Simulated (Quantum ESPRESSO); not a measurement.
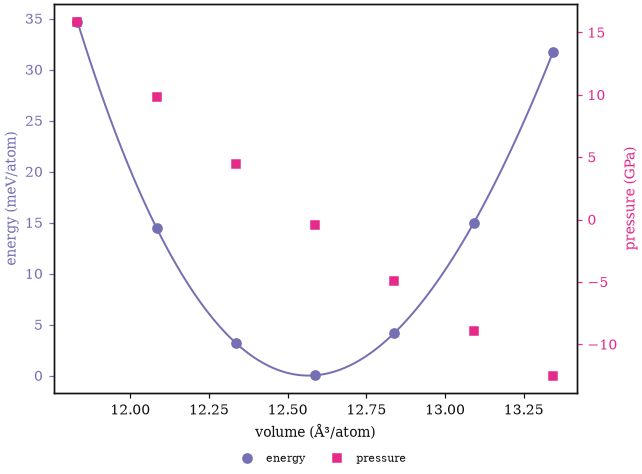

The plot gives the computed energy and pressure against volume for HfC, space group P6_3/mmc (No. 194).

Cell as given: a = 3.343 Å, b = 3.343 Å, c = 5.203 Å, α = 90.00°, β = 90.00°, γ = 120.00°; 4 atoms.

Method: plane-wave DFT, no spin polarisation; energies at scaled volumes of the given cell, shape and fractions fixed, counted from the fit's minimum, third-order Birch-Murnaghan fit (Quantum ESPRESSO 7.5). Level: PBE.

k mesh 9×9×5; occupations Fermi–Dirac; smearing width 0.05 eV; potentials SSSP 1.3 efficiency PBE; wave cutoff 816.3 eV; density cutoff 5987 eV.

How stiff is the solid, and where is its volume at rest?

A third-order Birch–Murnaghan fit gives V0 = 12.57 Å³/atom, B0 = 234 GPa and B′ = 4.1.

What does the pressure do across the range?

It falls from 15.85 GPa at volume 11.83 Å³/atom to −12.51 GPa at 13.34 Å³/atom, and changes sign near 12.56 Å³/atom.

Note: the atomic fractions, and in a volume scan the shape, are frozen while scaling, which makes layered, chain and framework solids too stiff.

The PBE equation of state behind this (4 atoms in its input) took 6.2 min (wall time) on one thread of Arm Neoverse V1. Command: `OMP_NUM_THREADS=1 pw.x -in pw.in > pw.out`. The host was shared with other jobs.
